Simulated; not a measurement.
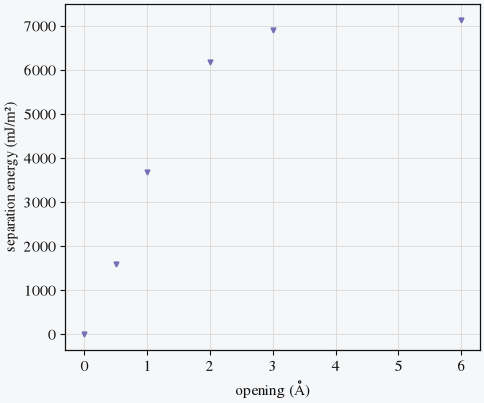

The picture above shows the separation energy against opening for AlGa₃N₄, space group Pm (No. 6).

Starting cell:
```
CELL_PARAMETERS angstrom
0.00000 -3.16341 0.00000
0.00369 0.00000 -5.47699
10.27784 0.00000 0.00003
ATOMIC_POSITIONS crystal
Al 0.50000 0.33270 0.84564
Al 0.50000 0.33270 0.34564
Ga 0.50000 0.66494 0.09494
Ga 0.50000 0.66494 0.59494
Ga 0.00000 0.16854 0.09498
Ga 0.00000 0.16854 0.59498
Ga 0.00000 0.83381 0.34528
Ga 0.00000 0.83381 0.84528
N 0.50000 0.65940 0.90506
N 0.50000 0.65940 0.40506
N 0.00000 0.17407 0.90402
N 0.00000 0.17407 0.40402
N 0.00000 0.83381 0.15547
N 0.00000 0.83381 0.65547
N 0.50000 0.33273 0.16123
N 0.50000 0.33273 0.66123
```

Computed with an electronic-structure code: rigid opening of a crystal across a plane by lengthening cell vector c along the normal, one cut a cell, unrelaxed, by plane-wave density functional theory with PAW datasets, free energies less that of the undisturbed cell; scalar-relativistic. Level: r2SCAN, no spin polarisation.

wave cutoff 500 eV; k mesh 7×4×3; occupations Gaussian; smearing width 0.05 eV; k shift (0, 0, 0) (mesh steps); start relaxed; height of the cut 0 (fraction of cell vector c).

From this curve and the settings, what does the calculation give for the traction and gap on the k mesh at the same points?

The traction goes from 0.01 GPa at opening 0.0 Å to 0.21 GPa at 6.0 Å, not monotonically, with a high of 44.38 GPa at 0.5 Å. The gap on the k mesh is zero at opening 2.0 Å, 3.0 Å and 6.0 Å and open elsewhere, at most 2.886 eV at 0.0 Å.

```csv
opening (Å),traction (GPa),gap on the k mesh (eV)
0.0,0.01,2.886
0.5,44.38,1.631
1.0,37.32,0.215
2.0,13.93,0.000
3.0,2.87,0.000
6.0,0.21,0.000
```

Keep in mind: gap closes along the scan on a mesh chosen for the insulator; odd k mesh can miss points on the zone edge.

Run times: 6 of the runs behind this (r2SCAN single point; inputs of 16 atoms) took 74 s to 3.8 min of wall time each (median 2.1 min), on 2 threads of Intel Xeon at 2.5 GHz (Skylake/Cascade Lake). Launch command: `dft run input.yaml --threads 2 --pin off --max-ram 5120MiB --backend cpu --events-out ev --progress --plain --runs-dir out`. The hosts were shared, so the times are rough. The program was a development build.
